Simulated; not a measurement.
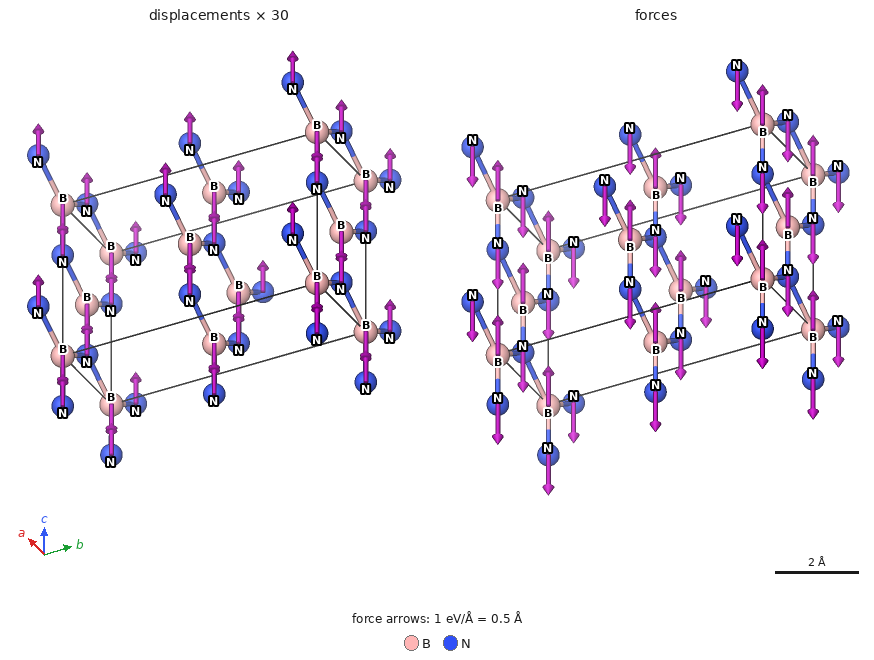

Left: a symmetric starting cell of BN, with purple arrows for the displacements applied to it (without the part that the change of the cell carries along). Right: the displaced structure with the computed forces. Besides, the cell is strained by +4.1 % along b, +3.8 % along a, +2.5 % along c (volume +10.7 %). Style: ball-and-stick. Shown: the conventional cell (4 times the calculation's cell), from a free direction. Lengths and directions refer to the drawn axes.

These are results of DFT PBEsol, scalar-relativistic, plane waves, PAW, not measurements. Set-up: plane-wave cutoff 420 eV; k-point mesh 12 × 12 × 12; occupations gaussian; smearing width 0.02 eV; no spin polarisation.

**Where do the forces point?**

Atoms are displaced by 0.03 Å relative to the cell: B 0.03 Å along −c, N 0.03 Å along +c. No relaxation follows. The starting cell wasn't computed here and needn't be at equilibrium, so the pressure needn't be due to the change alone. Some distances before and after: B–N 1.445 → 1.418 to 1.527 Å. The space group stays Fmm2 (No. 42). The pressure is −16.0 GPa (not all of it need come from the change, since the unchanged cell can be under pressure at this level too). The principal stresses (compression positive) are −0.1 GPa along b, −16.1 GPa along c, −31.7 GPa along a. The largest forces, 2.3 eV/Å, act on B and N; on the N atom it points along −c. The forces point straight back along the displacements (cosine −1.00).

Timing: the PBEsol single point behind this (2 atoms in its input) took 5.8 s on one thread (processor not recorded). Command: `dft run input.yaml --threads 1 --pin off --max-ram 1331MiB --backend cpu --events-out ev --progress --plain --runs-dir out`. The program was a development build.
